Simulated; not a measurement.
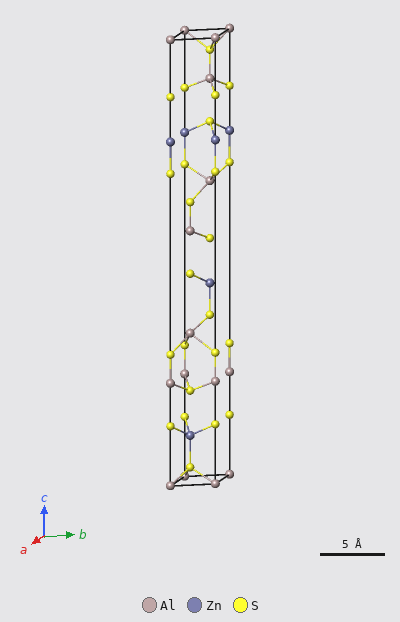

**Figure 1.** The input geometry (ball-and-stick view of the cell 3 times as large as that of the calculation, set on its symmetry axes, seen slightly off an axis).

## Al₂ZnS₄: single-point calculation

- system: Al₂ZnS₄ (R3m, 7 atoms in the cell)
- method: DFT PBE+D3(BJ), scalar-relativistic, plane waves, PAW, no spin polarisation

The structure derives from a Materials Project entry.

**The program's output**
```
basis.fft_grid_basis auto: the FFT boxes are laid along the combinations [[1, -1, 0], [0, 1, 0], [0, -1, 1]] of the cell's own vectors, 3.597, 12.124 and 3.597 Å long. The dense box has 27×96×27 points. Along the cell's own vectors, as sized, it would have 96×96×96, 12.64 times as many. Of the 6 symmetry operations that the crystal satisfies within crystal.symmetry.tolerance (time reversal apart; of a slab, those that keep its plane) the dense box along the cell's own vectors carries 6, and the one as laid loses 4 of those. basis.fft_grid_basis: typed keeps the cell's own vectors: state it where this run's energies or levels are differenced outside the engine with another run's, or held beside a run that keeps those vectors. Those combinations have planes normal to reciprocal vector 3, as the cell's own vectors have. Each planar average written beside output.write_density, output.write_potential has a row for each plane of the box: 27. The volumetric files lie along those combinations, not along the cell's own vectors: a cube or XSF file states them, and fields.json those of NumPy files.
Engine: dft, x86_64-unknown-linux-gnu
Pseudopotentials: kind: paw
Pseudopotential: Al, paw, valence charge 3, recommended cutoff 420 eV (normal), Al.paw
Pseudopotential: Zn, paw, valence charge 12, recommended cutoff 420 eV (normal), Zn.paw
Pseudopotential: S, paw, valence charge 6, recommended cutoff 420 eV (normal), S.paw
Functional definition: PBE
  parameter kappa = 0.804
  parameter beta = 0.06672455060314922
  exchange = pbe_x(kappa = kappa, mu = beta*pi^2/3)
  correlation = pbe_c(beta = beta)
Crystal: 7 atoms, lattice volume = 133.845 Å³
Basis set: ecut = 520 eV, 3621 PW (Γ), FFT grids on a1−a2, a2, −a2+a3, exchange–correlation on 54×192×54 points (8 copies of the dense FFT grid, shifted against one another)
Bands: 28, of which v1, the nominal top of the filled ones, is band 21 counted from 1 (20 counted from 0)
Symmetry: 6 space group operations
Space group: R3m (ITA 160), of the structure as read, at distance tolerance 5.1e-5 Å
k-points: 189 of 1728 (time reversal used)
Non-local potential: Al, projectors of the file, l = 0: 2, l = 1: 2, l = 2: 1
Non-local potential: Zn, projectors of the file, l = 0: 2, l = 1: 2, l = 2: 3, l = 3: 1
Non-local potential: S, projectors of the file, l = 0: 2, l = 1: 2, l = 2: 2
PAW form: soft (Blöchl's): semilocal exchange-correlation on the pseudo side does not see the compensation charge
PAW one-centre angular grid: Al, 110 points (default); XC on 64 Gauss nodes
PAW one-centre angular grid: Zn, 590 points (default); XC on 64 Gauss nodes
PAW one-centre angular grid: S, 110 points (default); XC on 64 Gauss nodes
Initial density: superposition of atomic densities (neutral atoms: chi_scale 0, normalization atom), corrected by the library's trained network
Initial wavefunctions: pseudopotential atomic-orbital guess
Functional: x = pbe(κ = 0.804, μ = 0.2195149727645171), c = pbe(β = 0.06672455060314922)
SCF iter   1: F=—  HF=-8010.584771 eV  |F-HF|=—  |Δ(HF+E_count)|=         —  Δρ=2.62e-3  dr2=5.55e-2  ethr=1.77e-3  ⟨swp⟩=7.6  Hψ=28429  notcnv=0  defer=16
preconditioner: auto → Resta (q_TF=auto, 2.249 Å⁻¹)  ε∞=5.5  [insulator: Δε(μ)=0.315 eV  Ē_g=9.779 eV  σ=0.030 eV  W_gap=1.00  n_scr=32 (ndim 8)  ℏωp=20.8 eV  f_vac=0.002  D(μ)=0.00/eV (n_scr^D=0)  ε∞_Penn≈5.5]
SCF iter   2: F=—  HF=-8010.574141 eV  |F-HF|=—  |Δ(HF+E_count)|=   1.06e-2  Δρ=1.35e-3  dr2=1.21e-2  ethr=1.32e-4  ⟨swp⟩=2.0  Hψ=7499  notcnv=0  defer=394
SCF iter   3: F=—  HF=-8010.571114 eV  |F-HF|=—  |Δ(HF+E_count)|=   3.03e-3  Δρ=5.23e-4  dr2=5.23e-4  ethr=2.89e-5  ⟨swp⟩=2.9  Hψ=8949  notcnv=0  defer=465
SCF iter   4: F=—  HF=-8010.571138 eV  |F-HF|=—  |Δ(HF+E_count)|=   2.43e-5  Δρ=5.37e-4  dr2=2.78e-4  ethr=1.24e-6  ⟨swp⟩=2.0  Hψ=8241  notcnv=0  defer=465
SCF iter   5: F=—  HF=-8010.571032 eV  |F-HF|=—  |Δ(HF+E_count)|=   1.06e-4  Δρ=1.23e-4  dr2=3.48e-5  ethr=6.62e-7  ⟨swp⟩=2.0  Hψ=7756  notcnv=0  defer=465
SCF iter   6: F=—  HF=-8010.571055 eV  |F-HF|=—  |Δ(HF+E_count)|=   2.31e-5  Δρ=4.00e-5  dr2=3.74e-6  ethr=8.28e-8  ⟨swp⟩=2.0  Hψ=8714  notcnv=0  defer=460
SCF iter   7: F=—  HF=-8010.571057 eV  |F-HF|=—  |Δ(HF+E_count)|=   1.89e-6  Δρ=1.67e-5  dr2=1.13e-6  ethr=8.90e-9  ⟨swp⟩=2.4  Hψ=8248  notcnv=0  defer=460
SCF iter   8: F=—  HF=-8010.571057 eV  |F-HF|=—  |Δ(HF+E_count)|=   1.81e-7  Δρ=7.50e-6  dr2=3.16e-7  ethr=2.69e-9  ⟨swp⟩=2.4  Hψ=7374  notcnv=0  defer=460
SCF iter   9: F=-8010.571057 eV  HF=-8010.571057 eV  |F-HF|=7.62e-8  |Δ(HF+E_count)|=   1.63e-8  Δρ=3.78e-6  dr2=9.62e-8  ethr=2.38e-10  ⟨swp⟩=13.5  Hψ=37179  notcnv=0
SCF 1 converged in 9 iterations: F = -8010.571057 eV  dr2 = 9.62e-8
  greatest PAW one-centre occupation: 0.984 electrons in one spin orbital (limit 2), on the Zn atom at site 2 (counted from 0), in its partial waves of l = 2
```

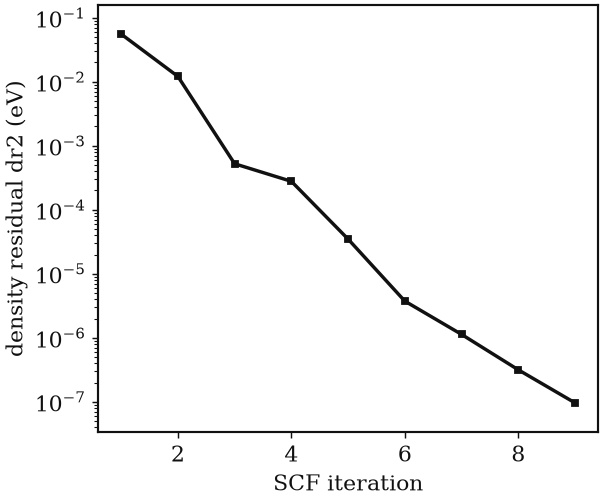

**Figure 2.** Convergence of the self-consistent field: density residual dr2 against the SCF iteration. The residual falls at every step.

```
SCF converged after 9 iterations
Free energy (F): -8010.571057 eV
Harris-Foulkes:  -8010.571057 eV  (|F-HF|=7.62e-8)
Internal energy: -8010.570752 eV  (E = F + TS)
E sigma→0 (E₀):  -8010.570905 eV
Entropy (-TS):   -0.000305 eV (-0.044 meV/atom)
Fermi energy:    7.318437 eV
--- Per-component energies (eV) ---
  E_band       = 23.483493
  E_kinetic    = 608.836454
  E_local      = -3100.572418  (includes V_loc(G=0)·N_el)
  E_nonlocal   = 747.966703
  E_hartree    = 1327.216118
  E_xc         = -606.939943
  E_vxc        = -462.165082  (∫ρ·V_xc dr)
  E_paw        = -5164.286149  (= ΣΔE_a)
  E_vpaw       = -425.024600  (= ΣTr[D̂ρ^β])
  E_aug_tail   = 0.000019  (compensation charges beyond the density's cutoff)
  E_ewald      = -1820.621847
  E_disp       = -2.169689  (pairwise vdW)
  E_smearing   = -0.000305  (= −TS)
  E_closure    = 0.000000  (closes the sum)
  Σ components = -8010.571057   (vs F -8010.571057, Δ=0.00e0)
--- Forces (eV/Å), atoms counted from 1 ---
  atom   1  Al     0.00000000     0.00000000    -0.27923097
  atom   2  Al     0.00000000     0.00000000     0.50564952
  atom   3  Zn     0.00000000    -0.00000000     0.77549196
  atom   4  S      0.00000000     0.00000000    -1.36301714
  atom   5  S      0.00000000    -0.00000000     0.14363697
  atom   6  S      0.00000000    -0.00000000     0.33312476
  atom   7  S      0.00000000     0.00000000    -0.11580610
  max |Σ_I F_I| component: 1.51e-4 eV/Å
--- Stress (GPa, compression-positive) ---
        0.140333       0.000000       0.000000
        0.000000       0.140333      -0.000000
        0.000000      -0.000000      -4.620916
  P = ⅓ Tr σ = -1.4468 GPa (-14.468 kbar)
--- Band table (eV; the first three rows and the last of 189) ---
  k-point 0: bands = ["-8.7396", "-8.2986", "-6.8648", "-5.4778", "-0.5857", "0.5790", "0.6617", "0.6617", "0.9959", "0.9959", "2.1608", "2.6957", "3.2004", "3.2004", "4.2404", "4.2404", "4.6709", "4.6709", "5.6620", "7.3062", "7.3062", "8.1071", "9.1736", "9.4992", "10.4017", "10.4017", "10.6536", "11.3905"]
  k-point 1: bands = ["-8.6741", "-8.2345", "-6.8262", "-5.4268", "-0.5357", "0.5913", "0.6625", "0.6708", "0.9866", "0.9982", "2.1348", "2.5590", "2.9728", "3.1100", "3.8018", "4.0513", "4.4146", "4.7248", "5.6032", "6.9050", "7.2109", "8.4908", "9.4498", "9.8585", "10.1578", "10.5999", "10.7104", "11.3536"]
  k-point 2: bands = ["-8.4844", "-8.0489", "-6.7206", "-5.2823", "-0.4139", "0.6084", "0.6830", "0.6933", "0.9608", "1.0074", "1.7086", "2.1305", "2.5774", "2.8830", "3.2887", "3.6961", "3.8384", "4.7250", "5.3016", "6.2117", "6.9637", "8.8815", "9.3649", "10.0218", "10.5186", "10.8970", "11.0888", "11.4024"]
  k-point 188: bands = ["-8.7340", "-8.3105", "-6.8457", "-5.4982", "-0.5218", "0.6617", "0.6617", "0.8037", "0.9959", "0.9959", "1.2852", "3.2007", "3.2007", "3.7744", "4.2383", "4.2383", "4.6730", "4.6730", "4.9318", "7.3056", "7.3056", "8.5718", "9.1311", "9.5405", "10.4087", "10.4087", "10.5678", "11.1518"]
```

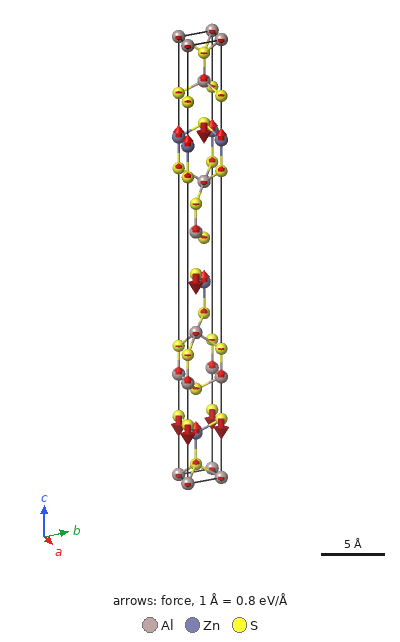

**Figure 3.** Forces on the atoms as red arrows (ball-and-stick view of the cell 3 times as large as that of the calculation, set on its symmetry axes, seen slightly off an axis). The largest act on S4 (1.36 eV/Å); Zn3 (0.78 eV/Å); Al2 (0.51 eV/Å). Atoms are counted from 1 in the order of the input and aren't labelled in the picture. The geometry is not a stationary point of this energy.

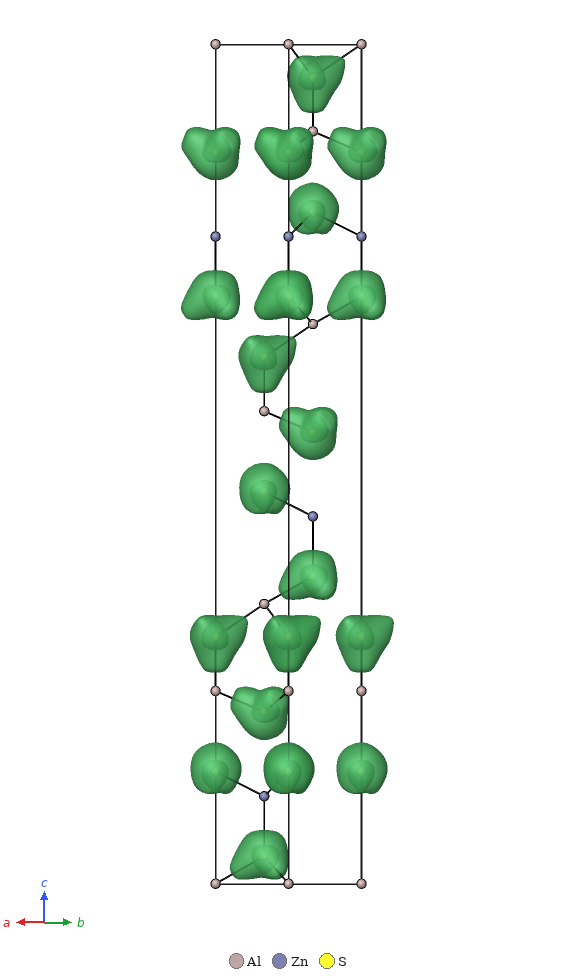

**Figure 4.** Isosurface of the electron localisation function at 0.75 (green), seen along [110]. Only the valence region is drawn (cores and ρ < 0.01 e/Å³ removed). Sticks mark near contacts. The outline is the cell set on symmetry axes. Along the contacts the grid gives the following. Zn–S (2.32 Å): the ELF is about 0.55 at the midpoint; a polar contact without a shared pair, in a metal. Core electrons are frozen (PAW), so the fields are smoothed inside the atomic spheres.

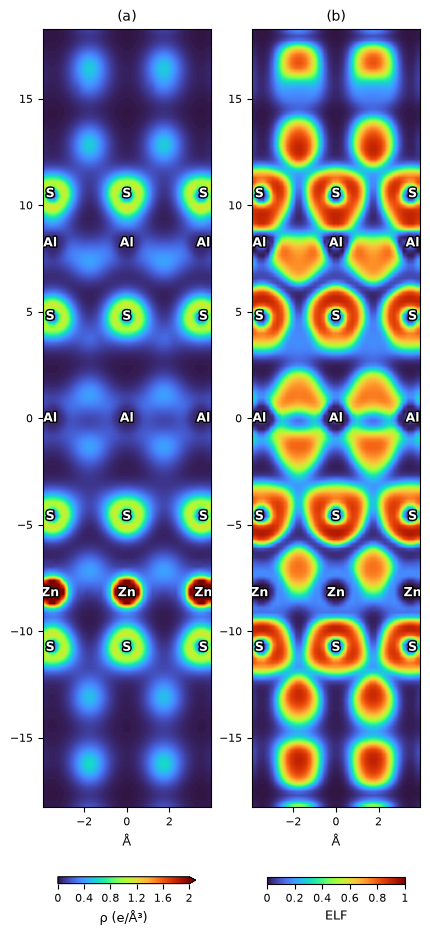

**Figure 5.** (a) valence electron density; (b) electron localisation function on the (010) plane of the conventional cell. Atoms in the plane: Al, Zn and S. Zn–S (2.56 Å): the density is about 0.32 e/Å³ at the midpoint; the ELF peaks at about 0.90 in the valence shell of S, 0.9 Å from its nucleus, and drops to about 0.15 between the two atoms (a polar contact without a shared pair, in a metal). Away from the nuclei the density in this plane falls to 0.01 e/Å³ at its lowest.

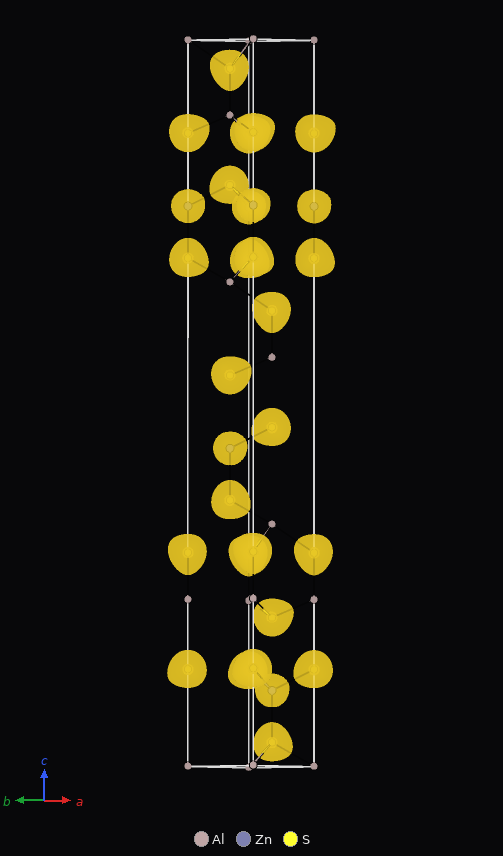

**Figure 6.** Isosurface of the valence pseudo-density at 0.6 e/Å³ (yellow), seen at an oblique angle. Sticks mark near contacts. The outline is the cell set on symmetry axes. At this value the density breaks into separate islands; it holds about 55 % of the electrons treated as valence. It is pinched off along the Al–S (2.26 Å), Zn–S (2.32 Å), Al–S (2.30 Å) and Al–S (2.39 Å) contacts. On the grid the lowest density along these lines, outside the cores, is 0.43 e/Å³ (Al–S, 2.26 Å), 0.49 e/Å³ (Zn–S, 2.32 Å), 0.41 e/Å³ (Al–S, 2.30 Å) and 0.33 e/Å³ (Al–S, 2.39 Å).

The run was set up as follows.

**Input**
```yaml
crystal:
  lattice:
    - [1.7984962513, 1.0383622948, 11.9451325019]
    - [-1.7984962513, 1.0383622948, 11.9451325019]
    - [0.0, -2.0767245896, 11.9451325019]
  atoms:
    - { symbol: Al, position: [0.0006658976, 0.0006658976, 0.0006658976] }
    - { symbol: Al, position: [0.2302331321, 0.2302331321, 0.2302331321] }
    - { symbol: Zn, position: [0.7715950993, 0.7715950993, 0.7715950993] }
    - { symbol: S, position: [0.134029275, 0.134029275, 0.134029275] }
    - { symbol: S, position: [0.8719505341, 0.8719505341, 0.8719505341] }
    - { symbol: S, position: [0.7001316514, 0.7001316514, 0.7001316514] }
    - { symbol: S, position: [0.2945565834, 0.2945565834, 0.2945565834] }
basis:
  ecutwfc: 520.0
kpoints:
  mp_grid: { grid: [12, 12, 12] }
hamiltonian:
  xc: pbe
  dispersion: d3bj
scf:
  occupations: { method: gaussian, width: 0.03 }
output:
  forces: true
  stress: true
  eigenvalues: true
  write_density: true
  write_potential: true
  elf: true
  volumetric_format: npy
```

Run as:
```bash
dft run input.yaml --threads 4 --pin off --max-ram 8192MiB --backend cpu --events-out ev --progress --plain --runs-dir out
```

**Key numbers**

- outcome: converged
- space group (tolerance 0.01 Å): R3m (160)
- electrons treated: 42
- free energy: −8010.5711 eV
- Fermi energy: 7.318 eV
- gap on the k-point mesh: none (metallic)
- pressure: −1.45 GPa
- largest force (length of the vector): 1.363 eV/Å
- hardware: 4 threads of Intel Xeon (Sapphire Rapids), 16 GiB of memory available, shared host
- wall time: 16 s (CPU time 63 s)
- peak memory: 1.1 GiB
